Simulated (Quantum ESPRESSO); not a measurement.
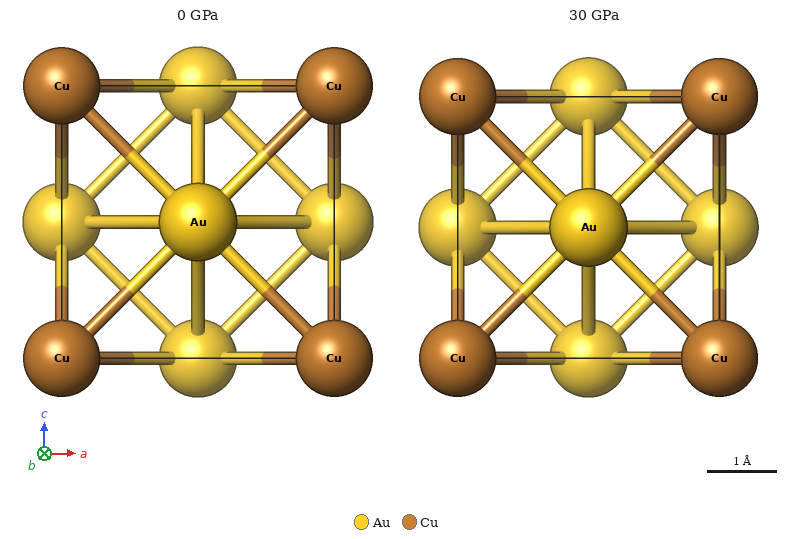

Solid CuAu₃ (set up in Pm-3m), relaxed (cell and atoms) at several target pressures. The picture shows the first and the last member. A ball-and-stick model of the cell of the calculation, seen along the b axis.

Computed with Quantum ESPRESSO 7.5: PBEsol, GBRV 1.5 PBEsol. (plane-wave cutoff 870.8 eV; k-point mesh 7 × 7 × 7; occupations fermi-dirac; smearing width 0.05 eV; no spin polarisation)

```json
{"pressure (GPa)": "0", "volume (Å³/atom)": "15.641", "a (Å)": "3.970"}
{"pressure (GPa)": "2", "volume (Å³/atom)": "15.468", "a (Å)": "3.955"}
{"pressure (GPa)": "5", "volume (Å³/atom)": "?", "a (Å)": "?"}
{"pressure (GPa)": "10", "volume (Å³/atom)": "14.886", "a (Å)": "3.905"}
{"pressure (GPa)": "20", "volume (Å³/atom)": "14.314", "a (Å)": "3.854"}
{"pressure (GPa)": "30", "volume (Å³/atom)": "13.852", "a (Å)": "3.812"}
```

Q: Estimate the missing row from the others, and compare with the calculation.

A: Murnaghan's form V = V₀(1 + B′P/B₀)^(−1/B′), with V₀ = 15.641 Å³ from the row at zero pressure, fits the other rows with B₀ = 177 GPa and B′ = 5.19 (largest miss 0.004 Å³). At 5 GPa it gives 15.641 × (1 + 5.19 × 5/177)^(−1/5.19) = 15.234 Å³ per atom. The calculation gives 15.233 Å³/atom (a = 3.935 Å). The estimate is 0.001 Å³/atom too high. From the first member to the last: Au–Cu 2.807 → 2.696 Å, Au–Au 2.807 → 2.696 Å.

The whole series:

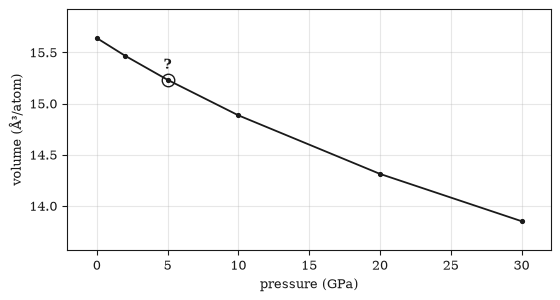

Whether another phase lies lower wasn't checked.

Timing: 6 timed runs behind this (PBEsol cell relaxation; inputs of 4 atoms) took 2.3 to 3.4 min of wall time each (median 2.8 min), on 2 MPI ranks of Arm Neoverse V2. Launch command: `OMP_NUM_THREADS=1 mpirun -n 2 pw.x -nk 2 -in pw.in > pw.out`. The hosts were shared with other jobs.
